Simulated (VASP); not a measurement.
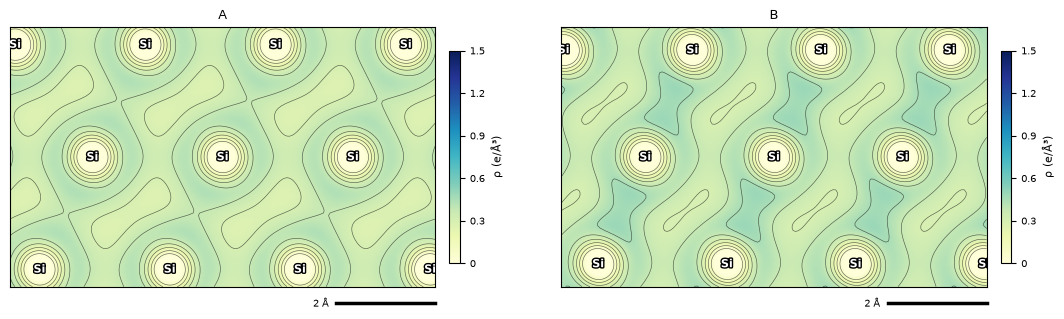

Si. The valence electron density of two cells that differ in size and shape, on the (001) plane of each (indices in the axes of the calculation cell), at one length scale and on one colour scale; one has 13.4 and the other 14.2 Å³ an atom.

All numbers below come from VASP, Kohn-Sham DFT of a periodic cell, PBE, VASP PAW PBE potentials, recommended.

The density is the valence pseudo-density of a PAW calculation; it isn't the true density close to the nuclei.

The larger cell:

```cif
data_structure
_symmetry_space_group_name_H-M 'P 1'
_symmetry_Int_Tables_number 1
_cell_length_a 2.6329
_cell_length_b 2.7576
_cell_length_c 2.6288
_cell_angle_alpha 102.915
_cell_angle_beta 100.219
_cell_angle_gamma 124.519
_cell_volume 14.19
loop_
_atom_site_label
_atom_site_type_symbol
_atom_site_fract_x
_atom_site_fract_y
_atom_site_fract_z
_atom_site_occupancy
Si1 Si 0.00000 0.00000 0.00000 1
```

The smaller cell: a = 2.602 Å, b = 2.721 Å, c = 2.598 Å, α = 101.76°, β = 99.07°, γ = 127.33°.

Which panel shows the smaller cell, and what does the compression change?

Panel B is the smaller cell, by 6 % in volume. From the larger cell to the smaller, the shortest Si–Si contact goes from 2.51 to 2.36 Å, and the density at its midpoint from 0.38 to 0.47 e/Å³, the ELF there from 0.65 to 0.75; the pressure goes from 3.4 to 13 GPa.

Time and hardware: of two timed runs behind this (PBE single point), the shorter took 20 s of wall time and the longer 21 s, on one MPI rank of Intel Xeon 6975P-C (Granite Rapids). Launch command: `mpirun -np 1 vasp_std > vasp.out`. The hosts were shared, so the times are rough.
